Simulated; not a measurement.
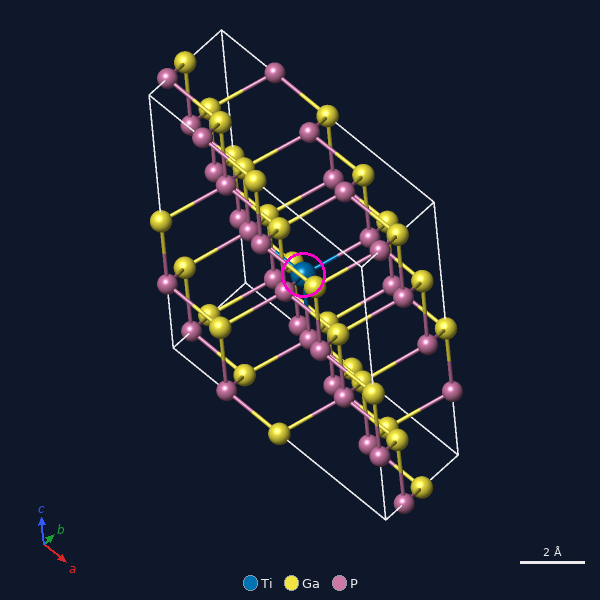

Crystal structure, ball-and-stick style, seen slightly off an axis. The lines enclose the supercell; boundary atoms appear with their images. The host is GaP, in a cell of 32 sites, and the cell carries a charge of -1. A ring marks the defect's site.

Question: Where does the cell differ from the host, and how?

Answer: Titanium on a gallium site (a substitutional impurity). It is bonded to four P in a tetrahedral arrangement at about 2.4 Å.

Setup: DFT PBEsol, scalar-relativistic, plane waves, PAW; wavefunction cutoff 420 eV, a 2×2×2 mesh of k-points, Gaussian smearing of 0.01 eV, collinear spins.

Question: Does the defective cell carry a moment?

Answer: Yes, a net moment of 2.0 μB per cell in this solution.

The atoms were relaxed in the host's cell with DFT PBEsol, scalar-relativistic, plane waves, PAW.

Run time: the PBEsol relaxation behind this (32 atoms in its input) took 1.7 min (wall time) on 4 threads of Intel Xeon at 2.7 GHz, with a peak memory of 2.6 GiB. The machine was shared, so the time is rough. The program was a development build.
